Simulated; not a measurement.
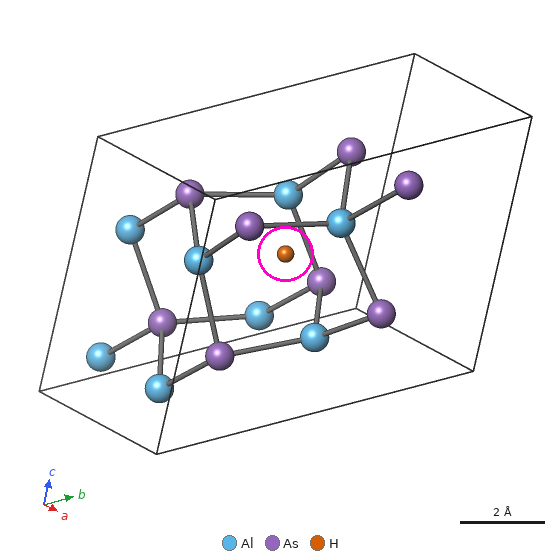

Ball-and-stick drawing of the structure, looking slightly off an axis. Thin lines show the supercell, with boundary atoms drawn in all their periodic places. The host is AlAs, in a cell of 16 sites, and the cell carries a charge of +1. A ring marks the defect's site.

Q: What imperfection does the supercell contain?

A: An interstitial hydrogen atom. It has no bonds drawn to it.

The atoms were relaxed in the host's cell with DFT PBE, scalar-relativistic, plane waves, PAW.

Timing: the PBE relaxation behind this (17 atoms in its input) needed 9.4 s (wall time) on 4 threads of Arm Neoverse V2, with a peak memory of 0.52 GiB. The machine was shared, and the program was a development build.
